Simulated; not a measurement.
# Sb (P6_3/mmc): equation of state

How stiff is Sb in PBEsol, and what volume does it want? The cell is scaled to several volumes.

Program: an electronic-structure code. These are calculated values, not measurements. Logs are shortened: lines on timing, memory, paths and dates and some standing lists are left out, and cuts for length are marked.

### Step 1. The structure

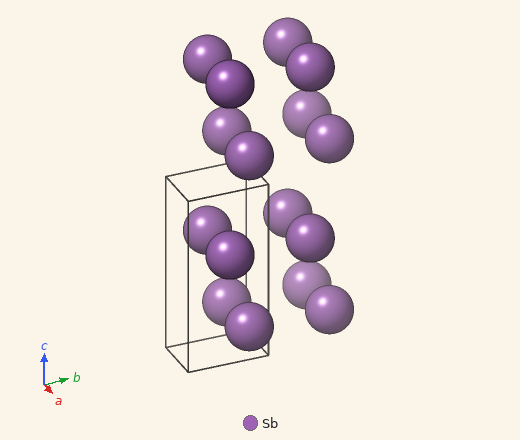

The structure, seen slightly off an axis (antimony purple).

This isn't the form of Sb at room conditions, which is rhombohedral.

### Step 2. Equation of state, PBEsol

Potentials or basis: all-electron LAPW, scalar-relativistic.

No new run: the results of the series are fitted here.

What came out:

| Property | Result |
| --- | --- |
| Equilibrium volume | 25.99 Å³/atom |
| Bulk modulus at fixed shape and positions | 66 GPa |
| Pressure derivative of the bulk modulus | 4.2 |

Energy against volume, from the lowest point:
```csv
volume (Å³/atom),energy (meV/atom)
25.055,7.27
25.588,1.14
26.121,0.00
26.654,3.25
27.187,10.42
27.720,21.17
28.253,35.19
```

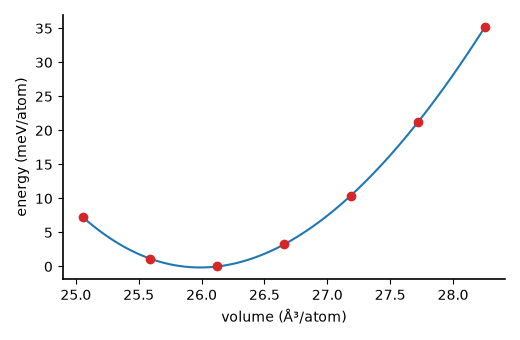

E(V) and its fit.

Caveat: the cell was scaled at fixed shape and fractional positions, which overstates the stiffness of a crystal with free parameters, most of all of layers and chains. The run has no spin-orbit coupling, so splittings on Sb are missing.

Cost: the PBEsol equation of state behind this (2 atoms in its input) needed 57 s of wall time on one thread of Arm Neoverse V2. The host was shared, and the program was a development build.
